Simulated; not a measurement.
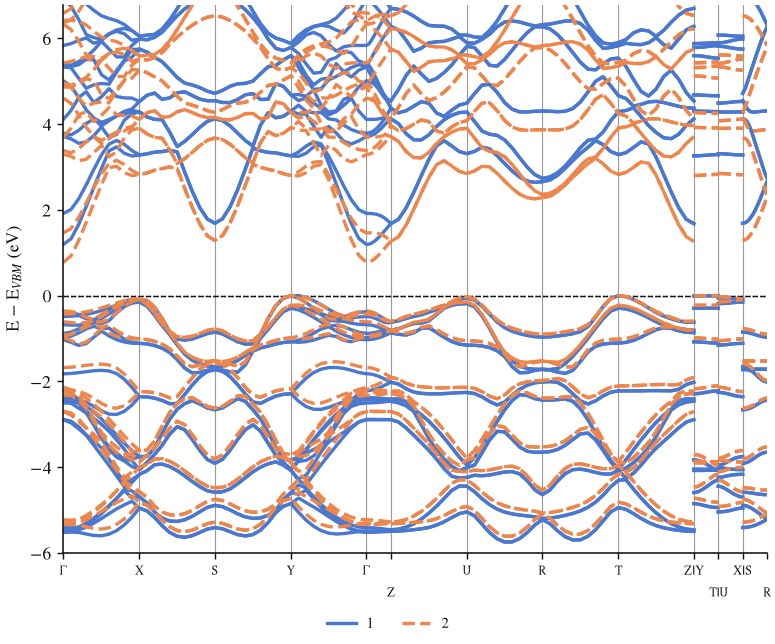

Band structures of Bi$_{2}$SO$_{2}$, space group Pnnm, 10 atoms in the cell (a = 3.88 Å, b = 11.96 Å, c = 3.84 Å, α = 90.00°, β = 90.00°, γ = 90.00°), by two methods on the same cell. Each is counted from its own valence-band top.

**Which curve is which? The methods: PBEsol, r2SCAN.**

1 is r2SCAN; 2 is PBEsol. r2SCAN gives a gap of 1.19 eV along the path and PBEsol gives a gap of 0.78 eV along the path.

Settings. r2SCAN: built-in PAW, no spin polarisation, no spin-orbit coupling, 7×3×7 k mesh, 500 eV cutoff, Fermi-Dirac smearing of 0.05 eV. PBEsol: built-in PAW, no spin polarisation, no spin-orbit coupling, 7×3×7 k mesh, 420 eV cutoff, Fermi-Dirac smearing of 0.05 eV.

In reduced coordinates of the cell that was run, X is (0, 0, 0.5), S is (0.5, 0, 0.5), Y is (0.5, 0, 0), Z is (0, 0.5, 0), U is (0, 0.5, 0.5), R is (0.5, 0.5, 0.5) and T is (0.5, 0.5, 0). Spin-orbit coupling is left out, which matters for Bi. The PAW data sets were made with another functional. The cell comes from a database of computed structures, and whether it is the stable form of this composition wasn't checked.

Wall times with 10 atoms in the input: PBEsol band structure, 36 s; r2SCAN band structure, 40 s. They ran on 4 threads of Arm Neoverse V2. Launch command: `dft run input.yaml --threads 4 --pin off --max-ram 11264MiB --backend cpu --events-out ev --progress --plain --runs-dir out`. Each time covers all that its run computed. The hosts were shared with other jobs. The program was a development build.
